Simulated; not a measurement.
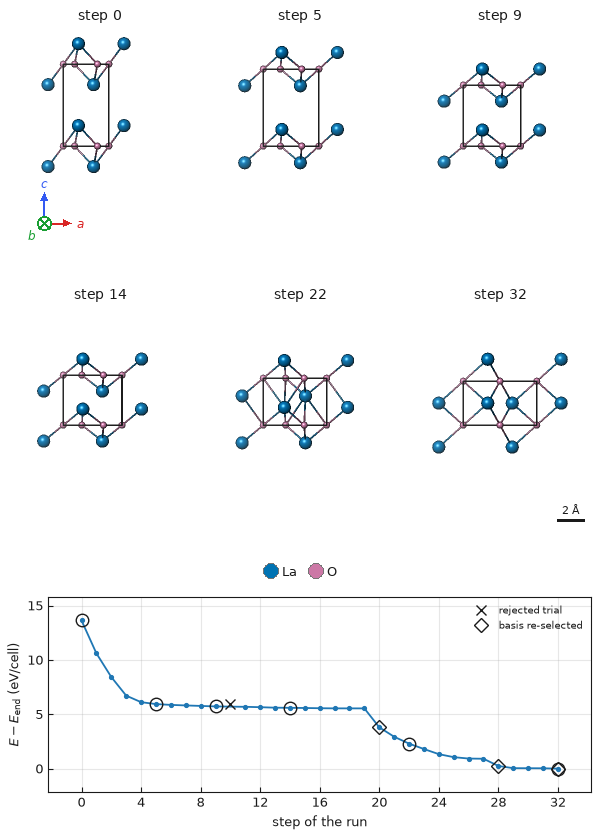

Frames of a relaxation of crystalline La$_{2}$O$_{3}$ (set up in P321) (coarse preliminary run), marked on the history of the run. A ball-and-stick model of the cell of the calculation, seen along the b axis.

Computed with DFT PBE, scalar-relativistic, plane waves, PAW. Set-up: plane-wave cutoff 420 eV; k-point mesh 6 × 6 × 4; occupations gaussian; smearing width 0.1 eV; no spin polarisation; cell and atoms relaxed; force threshold 0.05 eV/Å; at most 80 steps.

Describe the path.

Answer. Over 28 accepted moves (32 points after the start) the energy falls by 13.630 eV per cell of the calculation. The largest force component goes from 7.7 to 0.0003 eV/Å. The pressure goes from 39.57 to 0.23 GPa. The line search rejected the trial step at point 10 of the run, counted from 0. At 3 points the geometry stayed and the basis and grid were re-selected for the new cell (energy shift of 1.738 eV per cell of the calculation at most each time). The largest moves relative to the cell, 1.59 Å, are those of O atoms. Largest moves by element: O 1.59 Å, La 0.82 Å. Cell: a = b 3.943 → 6.356 Å (+61.2 %), c 6.140 → 3.291 Å (−46.4 %). Volume +39.3 %. Near-neighbour distances that change, for instance: O–O 1.707 → 5.504 Å, La–La 6.140 → 3.291 Å, La–O 4.845 → 2.465 Å, La–O 2.150 → 2.465 Å. New near contacts form: La–O (4.85 → 2.46 Å). Among the angles between lasting bonds that change: La–O–La 125.4° → 180.0°, O–La–O 74.7° → 80.3°. The space group (tolerance 0.01 Å) goes from P321 (No. 150) to P6/mmm (No. 191). The run took 39 s on 8 threads of Arm Neoverse V1, with other jobs on the host, peak memory 0.55 GiB. Energy changes below include the shifts from bases selected anew. From step 0 to 5: O atoms move most (0.28 Å), volume +39.9 %, energy −7.693 eV per cell of the calculation. From step 5 to 9: La atoms move most (0.22 Å), volume −15.8 %, energy −0.216 eV per cell of the calculation. From step 9 to 14: La atoms move most (0.21 Å), volume −13.9 %, energy −0.128 eV per cell of the calculation. From step 14 to 22: La and O atoms move most (0.20 Å), volume +9.0 %, energy −3.294 eV per cell of the calculation. From step 22 to 32: O atoms move most (0.93 Å), volume +26.0 %, energy −2.300 eV per cell of the calculation.

```tsv
step	E − E(0), meV/atom	largest force component, eV/Å	pressure, GPa	volume, Å³/atom	note
0	0.00	7.6563	39.57	16.536	
1	-605.17	4.4629	17.73	18.524	
2	-1040.80	2.8707	8.42	20.541	
3	-1382.77	1.1823	5.39	22.284	
4	-1503.33	1.0884	4.90	23.340	
5	-1538.51	0.4918	1.41	23.134	
6	-1553.37	0.2822	0.15	22.462	
7	-1563.42	0.2470	0.11	21.533	
8	-1572.33	0.3197	0.61	20.518	
9	-1581.66	0.5037	1.44	19.482	
10	-1545.25	2.3440	-6.10	18.811	rejected
11	-1588.86	0.0832	-0.68	19.082	
12	-1595.72	0.0774	-0.15	18.505	
13	-1604.78	0.4677	1.35	17.733	
15	-1610.43	0.3450	-0.42	17.476	
16	-1614.84	0.1437	0.56	17.055	
17	-1617.37	0.2061	0.75	16.579	
18	-1617.61	0.0540	-0.30	16.703	
19	-1617.76	0.0030	0.03	16.677	
20	-1965.46	0.1067	16.38	16.677	same geometry, new basis
22	-2265.95	0.2668	7.68	18.277	
23	-2365.35	0.4392	5.91	19.067	
24	-2459.62	0.5319	3.41	20.081	
25	-2514.75	0.3716	-0.17	21.074	
26	-2540.68	0.1658	1.58	21.097	
27	-2544.18	0.0104	-0.15	21.424	
29	-2717.52	0.0032	1.95	22.513	
30	-2718.63	0.0024	-0.54	23.222	
31	-2719.77	0.0003	0.09	23.028	
32	-2725.93	0.0003	0.23	23.028	same geometry, new basis
```
